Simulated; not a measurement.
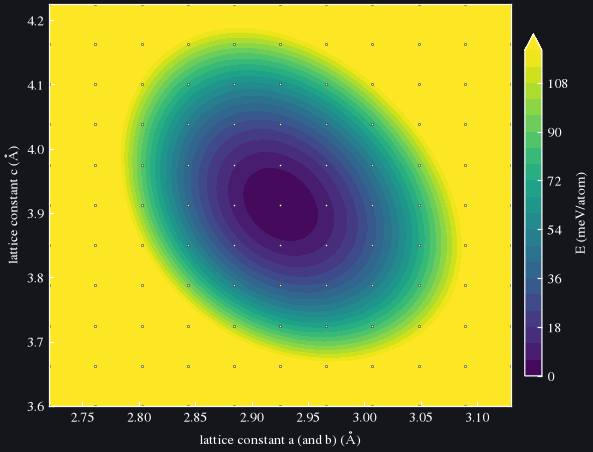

WN₂ (P-6m2, No. 187; 3 atoms in the cell). The energy is mapped over the lattice constants a and c of the conventional cell. Coordinates scanned: (1) lattice constant a (and b); (2) lattice constant c. Nothing is relaxed (fractional coordinates fixed). The grid has 11 × 11 points. All energies are given in meV/atom relative to the lowest grid point. The band gap closes in part of the range. Theory: DFT PBE, scalar-relativistic, plane waves, PAW. Settings: cutoff 520 eV, k-mesh 12×12×8 in the order of the run's cell vectors, gaussian smearing 0.05 eV, no spin polarisation.

The picture shows filled contours, dots at the grid points, one colour for all values above the top of the scale. Between grid points the surface is interpolated.

Q: Where is the minimum, and how stiff is the well along each coordinate?

A: The interpolated minimum is at lattice constant a (and b) ≈ 2.925 Å, lattice constant c ≈ 3.913 Å. The curvatures there are about 34 eV/Å² and 12 eV/Å², with a cross term of about 5.4 eV/Å² (per cell of 3 atoms). Round the minimum the valley is somewhat tilted: raising lattice constant a (and b) shifts the best value of lattice constant c downwards (coupling k₁₂/√(k₁₁k₂₂) about 0.3).

Run time: the run behind this (3 atoms in its input) took 5.3 min of wall time on one thread of Intel Xeon 6975P-C (Granite Rapids). Command: `dft run input.yaml --threads 1 --pin off --max-ram 2048MiB --backend cpu --events-out ev --progress --plain --runs-dir out`. The host was shared with other jobs. The program was a development build.
